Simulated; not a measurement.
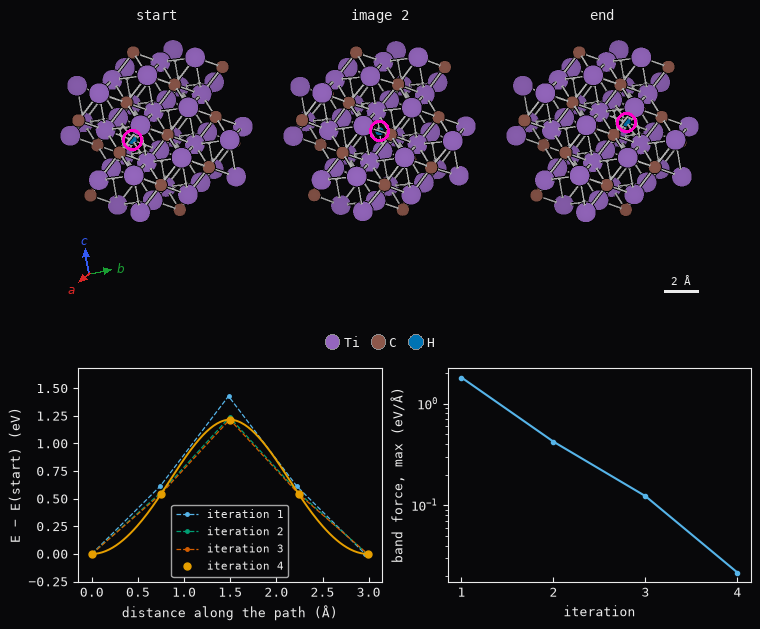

A search for the minimum-energy path of a defect cell of composition Ti₈HC₄ (13 atoms in the cell) by the nudged elastic band. Images are numbered from 0 (start) to 4 (end). The plot follows the band through its iterations. The picture is a ball-and-stick view of the atoms within 5.7 Å of the middle of the path, seen slightly off an axis. The moving atom is ringed, with any periodic copies. Bonds to atoms that aren't drawn are left out.

Theory: DFT PBE, scalar-relativistic, plane waves, PAW. Run with plane-wave cutoff 420 eV; k-point mesh 5 × 5 × 5; Gaussian smearing 0.1 eV; 3 movable images; climbing image.

Q: Judge this run.

A: The run is converged, with reservations. The band converged in 4 iterations. The largest component of the band force went from 1.8 to 0.022 eV/Å. The climbing image converged on the top of the path. Its curvatures weren't checked. The first iteration put the highest image at 1.43 eV. The two ends have the same energy, and the highest point, image 2, lies 1.22 eV above the start.

Limits of the set-up: the periodic images lie only 6.0 Å apart, so the values are limited by the cell's size.

Time and hardware: the PBE path search behind this (13 atoms in its input) took 4.7 min of wall time on 4 threads of Arm Neoverse V2, with a peak memory of 2.3 GiB. Command: `dft run input.yaml --threads 4 --pin off --max-ram 10240MiB --backend cpu --events-out ev --progress --plain --runs-dir out`. The host was shared, and the program was a development build.
